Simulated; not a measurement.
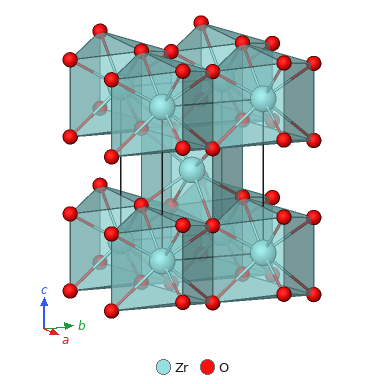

System: ZrO₂, space group P4_2/nmc (No. 137). The picture shows the cell.

The given structure:
```yaml
crystal:
  lattice:
    - [3.59610, 0.00000, 0.00000]
    - [0.00000, 3.59610, 0.00000]
    - [0.00000, 0.00000, 5.17700]
  atoms:
    - { symbol: Zr, position: [0.00000, 0.00000, 0.00000] }
    - { symbol: Zr, position: [0.50000, 0.50000, 0.50000] }
    - { symbol: O, position: [0.00000, 0.50000, 0.20300] }
    - { symbol: O, position: [0.00000, 0.50000, 0.70300] }
    - { symbol: O, position: [0.50000, 0.00000, 0.29700] }
    - { symbol: O, position: [0.50000, 0.00000, 0.79700] }
```

How it was computed, with an electronic-structure code: one atom of a crystal moved along a line, all else fixed, by plane-wave density functional theory with PAW datasets, free energies less that of the undisturbed cell; scalar-relativistic. Level: r2SCAN, no spin polarisation.

wave cutoff 500 eV; k mesh 6×6×6; occupations Gaussian; smearing width 0.05 eV; k shift (0, 0, 0) (mesh steps); start as given; moved atom 1; direction (0.7071, 0.7071, 0) (Cartesian unit vector).

The points at displacement −0.0667, 0.0333 and 0.1 follow from computed ones by symmetry.

Predict the energy change and force along the direction (sum over moved atoms) against displacement. The displacement takes the values −0.1000, −0.0667, −0.0333, 0.0000, 0.0167, 0.0333, 0.0500, 0.0667, 0.0833, 0.1000 Å.

The energy rises on both sides of the starting structure, which is therefore the lowest of these points. The energy change is 0.0435 eV/cell at displacement −0.1000 Å and 0.0435 eV/cell at 0.1000 Å; the lowest computed point is at displacement 0.0000 Å (0.0000 eV/cell). The force along the direction (sum over moved atoms) falls from 0.89 eV/Å at displacement −0.1000 Å to −0.89 eV/Å at 0.1000 Å, and changes sign near 0.000 Å. The harmonic force constant k (E = k x²/2 near the start) is 8.48 eV/Å².

```
displacement (Å)  energy change (eV/cell)  force along the direction (sum over moved atoms) (eV/Å)
         -0.1000                   0.0435                                                     0.89
         -0.0667                   0.0191                                                     0.58
         -0.0333                   0.0047                                                     0.28
          0.0000                   0.0000                                                     0.00
          0.0167                   0.0012                                                    -0.14
          0.0333                   0.0047                                                    -0.28
          0.0500                   0.0107                                                    -0.43
          0.0667                   0.0191                                                    -0.58
          0.0833                   0.0300                                                    -0.73
          0.1000                   0.0435                                                    -0.89
```

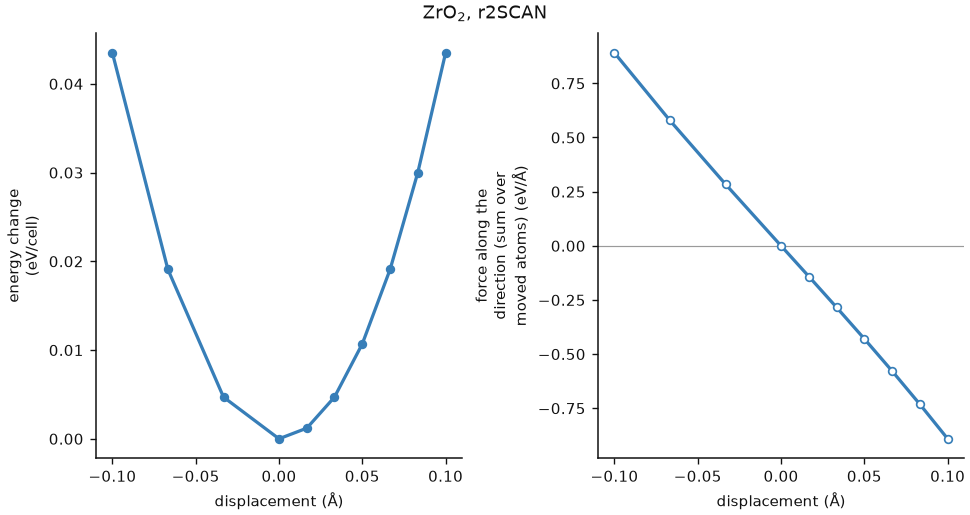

Limits of the calculation: reference crystal is not relaxed.

Run times: 7 of the runs behind this (r2SCAN single point; inputs of 6 atoms) needed 3.9 to 10 s of wall time each (median 4.5 s), on 2 threads of AMD EPYC 9R45 (Zen 5) or Intel Xeon at 2.5 GHz (Skylake/Cascade Lake). Launch command: `dft run input.yaml --threads 2 --pin off --max-ram 5120MiB --backend cpu --events-out ev --progress --plain --runs-dir out`. The hosts were shared with other jobs. The program was a development build.
